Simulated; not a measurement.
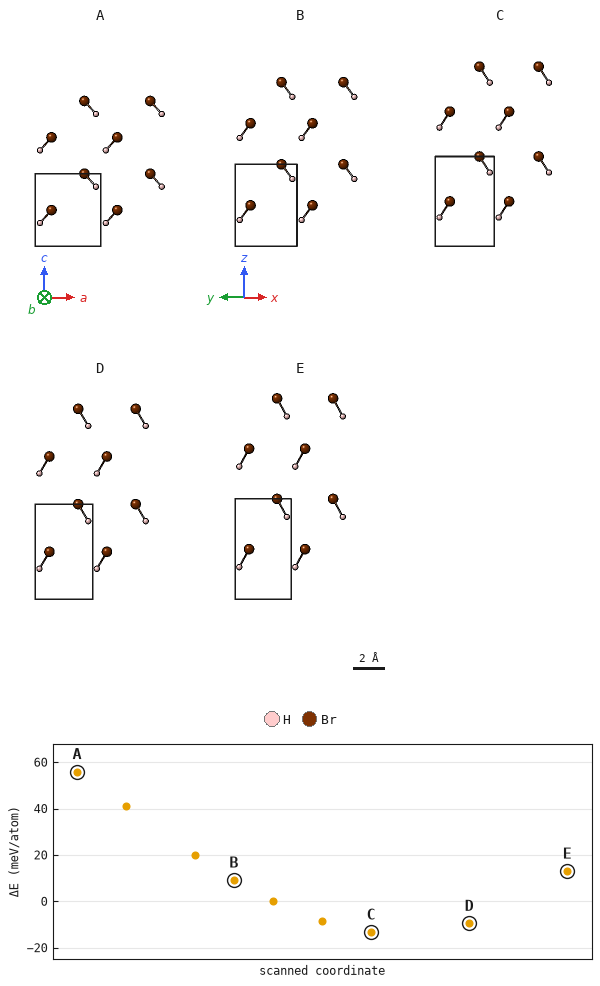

A scan of solid HBr (Cmc2_1) along one coordinate. x, y and z are the Cartesian axes of the input. The picture is a ball-and-stick view of the cell of the calculation, repeated 2 × 1 × 2 with one cell outlined, seen along the b axis.

Computed with DFT LDA, scalar-relativistic, plane waves, PAW. Settings: plane-wave cutoff 420 eV; k-point mesh 6 × 6 × 6; occupations gaussian; smearing width 0.05 eV; no spin polarisation. Energies (free energies at the smearing named) are counted from the cell as listed in its source, which wasn't relaxed.

**Which coordinate changes from frame to frame?**

The ratio of the cell's length along z to its lengths across, counted as 1 for the reference, is changed at fixed volume (a c/a path), with the atoms kept at their fractional coordinates. In the frames the relative ratio is 0.80 (A), 0.96 (B), 1.10 (C), 1.20 (D), 1.30 (E). The lowest computed point lies at the relative ratio 1.10 (−13.3 meV/atom). At the ends of the scan the energy is 56.0 meV/atom (0.80) and 13.0 meV/atom (1.30). The unrelaxed reference is under a pressure of 1.7 GPa. The distortion keeps the space group Cmc2_1. At the relative ratio 1.30 the cell of the drawing goes a 4.094 → 3.751 Å, b 4.094 → 3.751 Å, c 5.614 → 6.687 Å.

Run times: 9 of the runs behind this (LDA single point; inputs of 4 atoms) took 1.8 to 2 s of wall time each (median 1.9 s), on one thread (processor not recorded). Launch command: `dft run input.yaml --threads 1 --pin off --max-ram 1228MiB --backend cpu --events-out ev --progress --plain --runs-dir out`. The program was a development build.
